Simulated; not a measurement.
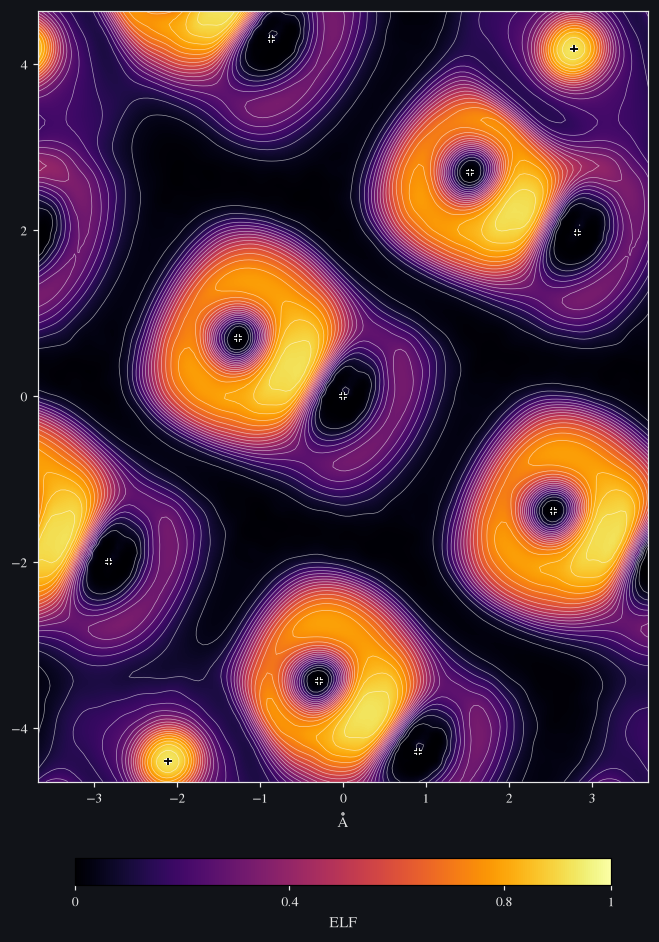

The ELF on a plane through atoms (crosses mark nuclei in the plane).

Computed with DFT PBE+D3(BJ), scalar-relativistic, plane waves, PAW.

Candidates:
A. WS$_{2}$, a = 3.15 Å, b = 3.15 Å, c = 12.15 Å, α = 90.00°, β = 90.00°, γ = 120.00°. Space group P6₃/mmc; a structure from a database of computed crystals, not necessarily the ambient phase.
B. CuB$_{16}$N$_{16}$ (cell charge +1, with a compensating background) (cell with a defect), a = 6.66 Å, b = 6.66 Å, c = 6.66 Å, α = 97.63°, β = 97.63°, γ = 97.63°. Computed without spin polarisation.
C. HgH$_{4}$C$_{4}$N$_{2}$Cl$_{2}$, a = 11.68 Å, b = 7.71 Å, c = 3.87 Å, α = 90.00°, β = 94.44°, γ = 90.00°. Space group C2/m.

Question: Which candidate gave the map?

Answer: Candidate B: CuB$_{16}$N$_{16}$ on the (101̄) plane of the calculation cell, which holds B, N and Cu. B–N (1.45 Å): the ELF peaks at about 0.95 between the atoms (a polar covalent bond). Cu–N (1.95 Å): the ELF peaks at about 0.75 in the valence shell of N, 0.6 Å from its nucleus, and is about 0.25 at the midpoint.

Wall-clock times: PBE+D3(BJ) relaxation (33 atoms), 35 s on 4 threads; PBE+D3(BJ) cell relaxation (2 runs, 6 to 13 atoms), 29 s to 2.1 min each on 1 to 2 threads. They ran on Arm Neoverse N1 or Arm Neoverse V2. Each time covers all that its run computed. The hosts were shared, and the program was a development build.
